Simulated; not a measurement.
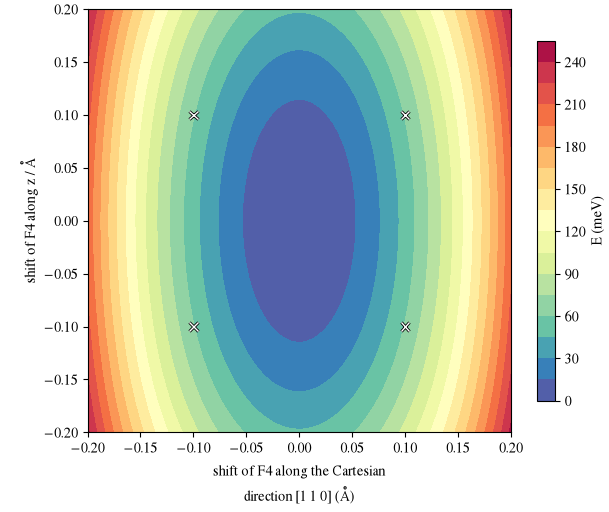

Energy landscape of SnF4 (I4/mmm, No. 139; 5 atoms in the cell). Atom F4 is moved over a plane while all other atoms and the cell stay fixed (its periodic images move with it) (x along [1 0 0], y along [0 1 0], z along [0 0 1] of the conventional cell). First axis: shift of F4 along the Cartesian direction [1 1 0]. Second axis: shift of F4 along z. The grid has 5 × 5 points; 8 points were computed and 13 follow by symmetry. At 4 points there is no value. Points are written as (first, second). All energies are given in meV per cell relative to the lowest grid point. The reference cell is the one listed in the database, not relaxed at this level. All numbers below come from an electronic-structure code, DFT LDA, scalar-relativistic, plane waves, PAW. Settings: cutoff 420 eV, k-mesh 8×8×8, gaussian smearing 0.05 eV, no spin polarisation.

Drawn: filled contours, crosses at grid points without a value. Between grid points the surface is interpolated. 

Question: Summarise what can be read from the map.

Answer: The lowest grid point is at (0.0 Å, 0.0 Å). It is the only kind of minimum in the scanned range. The highest grid point, (−0.2 Å, −0.2 Å), lies 243 meV above the lowest. Near the minimum the curvatures are about 2.2 and 9.9 eV/Å² along the soft and the stiff direction.

The values on the grid:

| second ↓, first → | −0.2 | −0.1 | 0.0 | 0.1 | 0.2 |
| --- | --- | --- | --- | --- | --- |
| 0.2 | 243 | 95 | 46 | 95 | 243 |
| 0.1 | 215 | – | 11 | – | 215 |
| 0.0 | 206 | 50 | 0 | 50 | 206 |
| −0.1 | 215 | – | 11 | – | 215 |
| −0.2 | 243 | 95 | 46 | 95 | 243 |
